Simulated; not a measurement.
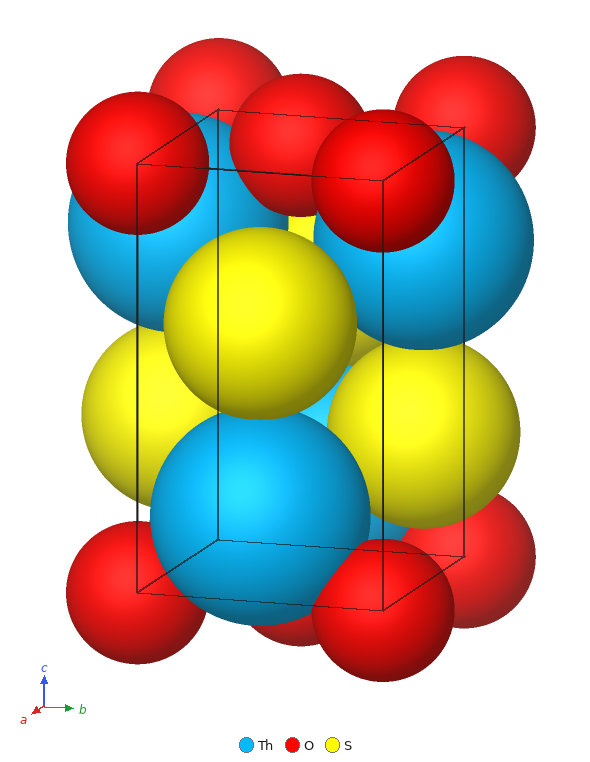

Space-filling representation of a periodic structure, projected slightly off an axis. The wireframe shows the conventional unit cell. Cell: a = 4.01 Å, b = 4.01 Å, c = 6.82 Å, α = 90.00°, β = 90.00°, γ = 90.00°.

Note that this is a structure as deposited in the Crystallography Open Database, scaled to 103.4 % of the listed volume, and that it hasn't been relaxed. It went into a calculation with the program.

Q: Describe the crystal.

A: The formula is ThSO. It is primitive tetragonal, space group P4/nmm (No. 129). It belongs to the family called PbFCl type. The cell comprises 2 formula units: 2 Th, 2 S, 2 O.

Calculation details: DFT, PAW plane waves, PBE; 420 eV cutoff, Brillouin-zone sampling on a 6×6×4 mesh, Gaussian smearing of 0.11 eV, no spin polarisation.

Q: Metal or not?

A: A semiconductor at this level, with a gap of 1.06 eV on the k-mesh.

Q: State the Bader charges by element.

A: Th +2.51 e; S -1.20 e; O -1.31 e.

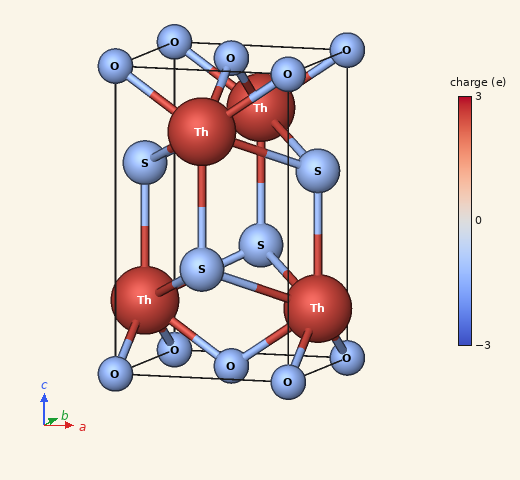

The atoms coloured by those charges. The run's cell of 6 atoms is drawn.

Q: Has the structure come to rest?

A: No. The largest force is 0.46 eV/Å, on S. The pressure is -2.6 GPa, so the cell would contract.

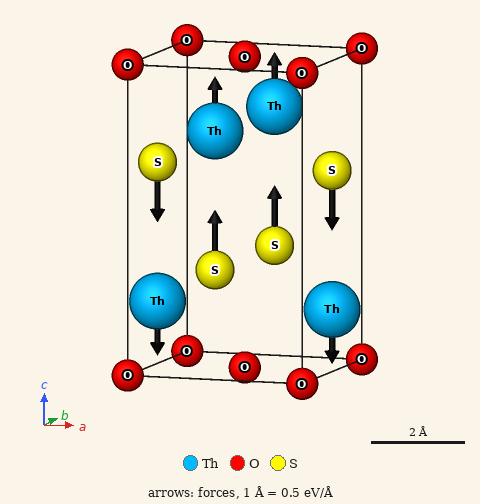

The forces as arrows. The run's cell of 6 atoms is drawn.

The run behind this (6 atoms in its input) took 32 s of wall time on one thread (processor not recorded). Command: `dft run input.yaml --threads 1 --pin off --max-ram 2560MiB --backend cpu --events-out ev --progress --plain --runs-dir out`. The program was a development build.
